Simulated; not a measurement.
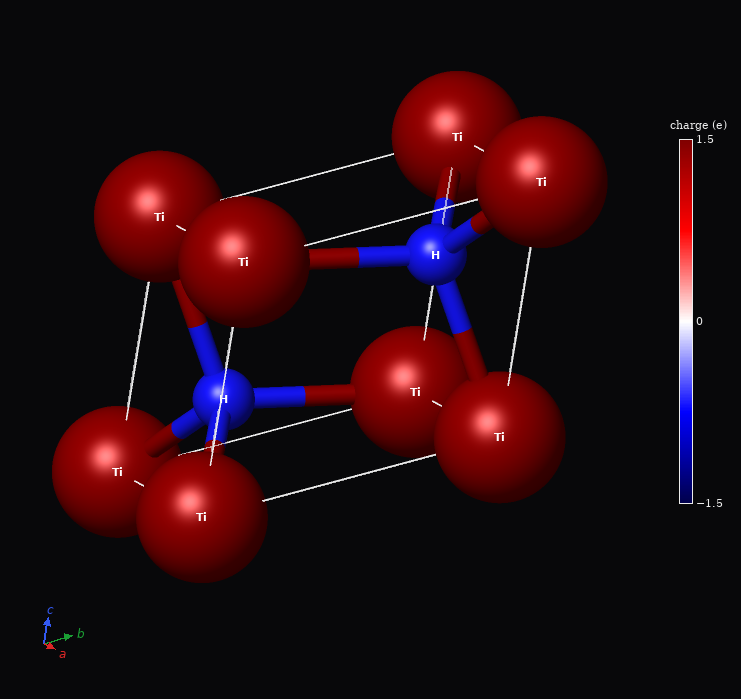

The crystal in a ball-and-stick representation, seen slightly off an axis. The edges of the simulation cell are marked. The atoms of this TiH2 cell are coloured by their Bader charge.

Theory: DFT PBEsol, scalar-relativistic, plane waves, PAW. Numerical settings: an energy cutoff of 420 eV, k-mesh 16×16×16, Gaussian smearing of 0.1 eV, no spin polarisation.

Q: What charges do the elements carry?

A: Most positive: Ti; most negative: H. Charges: about Ti +1.4 e; H -0.7 e.

The structure comes from a structure as deposited in the Crystallography Open Database. Earlier steps of the study may have refined or changed the cell and positions. It went into a calculation with the program.

At this level of theory the cell isn't at rest (stretched, at -5 GPa), so its distances can differ from those at equilibrium, the more so the softer the solid.

Run time: the PBEsol single point behind this (3 atoms in its input) took 23 s of wall time on one thread of Arm Neoverse V1. The host was shared with other jobs. The program was a development build.
